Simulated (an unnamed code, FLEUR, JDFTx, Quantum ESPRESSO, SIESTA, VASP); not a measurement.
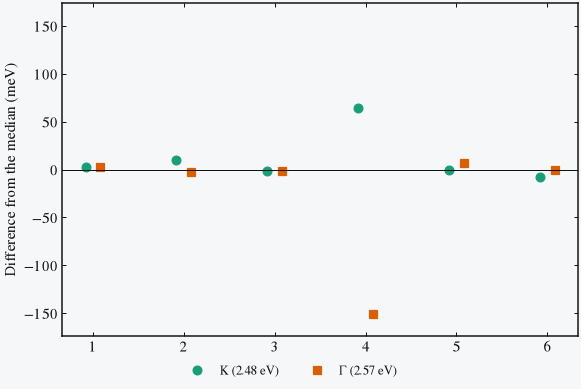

Direct gap at each named k point, for CdI2-type PtS2, space group P-3m1, 3 atoms in the cell; a = 3.543 Å, c = 5.039 Å (hexagonal axes). Six programs ran PBEsol (no spin polarisation, no spin-orbit coupling) on the same cell and 9×9×5 k mesh. The plot shows each result less the median of the plane-wave and all-electron runs, which the legend gives. The cell is at 6 GPa in Quantum ESPRESSO. The smallest gap over all k points computed is less than these values: 0.95 eV in Quantum ESPRESSO, from the valence top at (0, 0.222, 0.2) in reduced coordinates to the conduction bottom at (0, 0.333, 0.2) in reduced coordinates.

> The programs are the unnamed code (PAW made for the crystal), FLEUR, JDFTx, Quantum ESPRESSO, SIESTA and VASP. Which number lies farthest out, and which program is it likely to be?

Number 4, off by −151 meV at Γ; it is SIESTA (local basis). The numbers: 1 the unnamed code (PAW made for the crystal); 2 VASP; 3 Quantum ESPRESSO; 4 SIESTA; 5 FLEUR; 6 JDFTx.

The plane-wave and all-electron programs (Quantum ESPRESSO, VASP, the unnamed code (PAW made for the crystal), FLEUR and JDFTx) agree within 18 meV at these points; their potentials differ as well, also in the shells treated as valence. SIESTA departs by up to −151 meV (at Γ).

| program | kind | valence electrons | K (eV) | Γ (eV) |
| --- | --- | --- | --- | --- |
| unnamed code (PAW made for the crystal) | all-electron | – | 2.487 | 2.575 |
| VASP | plane waves | 22 | 2.494 | 2.570 |
| Quantum ESPRESSO | plane waves | 28 | 2.483 | 2.571 |
| SIESTA | local basis | 30 | 2.548 | 2.421 |
| FLEUR | all-electron | – | 2.484 | 2.579 |
| JDFTx | plane waves | 30 | 2.476 | 2.572 |

Settings. PAW data sets made for the crystal, fixed occupations (unnamed code). VASP PAW PBE potentials, release 64 (Pt, S), 520 eV cutoff, Fermi-Dirac smearing of 0.05 eV (VASP 6.6.1). GBRV 1.5 PBEsol, 612 eV cutoff, Fermi-Dirac smearing of 0.05 eV (Quantum ESPRESSO 7.5). PseudoDojo 0.4 standard (PBEsol files), Fermi-Dirac smearing of 0.05 eV (SIESTA 5.4.2). all-electron, Fermi-Dirac smearing of 0.05 eV (FLEUR MaX-R8.1 (later development tree)). PseudoDojo-SR-PBEsol-0.4.1-standard with smoothed tails, 1143 eV cutoff, Fermi-Dirac smearing of 0.05 eV (JDFTx 1.7.0 (patched build)).

Spin-orbit coupling is left out, which matters for Pt. LDA, GGA and most meta-GGA functionals understate gaps. VASP: the PAW data sets were made with another functional. SIESTA: the basis of atomic orbitals isn't converged, which shifts gaps and empty levels.

How long it took:

|  | Quantum ESPRESSO | unnamed code | FLEUR | JDFTx | SIESTA | VASP |
| --- | --- | --- | --- | --- | --- | --- |
| wall time | – | 65 s | – | – | – | – |
| run on | 2 cores (one MPI rank each) | 2 threads | 4 cores (one MPI rank each) | 1 thread | 1 thread | 1 core |
| processor | Arm Neoverse V1 | Intel Xeon 6975P-C (Granite Rapids) | Arm Neoverse N1 | Intel Xeon 6975P-C (Granite Rapids) | Arm Neoverse V1 | Intel Xeon 6975P-C (Granite Rapids) |
| launch command | several commands | `dft run input.yaml --threads 2 --pin off --max-ram 8192MiB --backend cpu --events-out ev --progress --plain --runs-dir out` | `inpgen -f crystal.txt -profile fastHighL; mpirun -n 4 fleur_MPI -pe_per_kpt 1; mpirun -n 4 fleur_MPI -pe_per_kpt 1 (bands)` | `jdftx -c 1 -i PtS2.in -o PtS2.out` | `siesta PtS2.fdf > PtS2.out 2>&1` | `mpirun -np 1 vasp_std > vasp.out` |

Each run was timed once on a host shared with other jobs, which can slow it. A time includes anything else that the run computed. The unnamed code was a development build.
